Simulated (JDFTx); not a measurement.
Consider O.

The calculation's input:

```
lattice \
    3.2068448638    -3.2068448638     0.0000000000 \
    1.8514727453     1.8514727453    -3.7029454905 \
    7.1452631224     7.1452631224     7.1452631224
coords-type Lattice
ion O      0.0546147200     0.0546147200     0.0546147200 1
ion O      0.9453852800     0.9453852800     0.9453852800 1

ion-species pseudo/O.upf
elec-cutoff 42
elec-ex-corr gga-PBE
kpoint-folding 9 9 9
elec-smearing Fermi 0.0018374661
elec-n-bands 11
electronic-SCF nIterations 100 energyDiffThreshold 1e-08
electronic-minimize nIterations 30 energyDiffThreshold 1e-7
forces-output-coords Cartesian

dump-name run.$VAR
dump End Ecomponents EigStats BandEigs Kpoints Forces Stress ElecDensity Dtot KEdensity
```

Launched as:

```sh
jdftx -c 1 -i O.in -o O.out
```

Below, planes, directions and counts refer to the conventional cell (a = 3.39 Å, b = 3.39 Å, c = 11.34 Å, α = 90.00°, β = 90.00°, γ = 120.00°).

Space group R-3m; a cell that goes back to a database of computed crystals (as listed there, or changed since), not necessarily the ambient phase; not relaxed (largest force 1.6 eV/Å); computed pressure about −5 GPa in this cell.

These are results of Kohn-Sham DFT of a periodic cell, PBE, PseudoDojo-SR-PBE-0.5-standard in JDFTx, not measurements.

**What can the converged valence pseudo-density and electron localisation function tell about the bonding?**

O–O (1.24 Å): ρ at the midpoint is about 3.3 e/Å³; the ELF peaks at about 0.80 between the atoms (inside overlapping core regions, so only a guide): localised, covalent bonding.

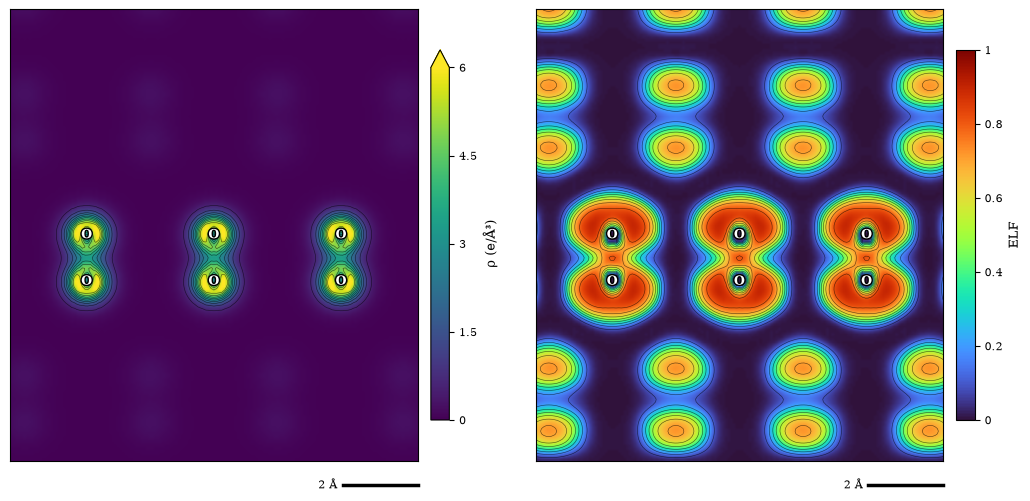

Computed valence pseudo-density and electron localisation function on the (100) plane of the conventional cell, in this order. 

In a pseudopotential calculation such maps are meaningful between the atoms, not at the nuclei.

Run time: the PBE equation of state behind this (2 atoms in its input) took 3 min on one thread of Arm Neoverse V1. The host was shared, so the time is rough.
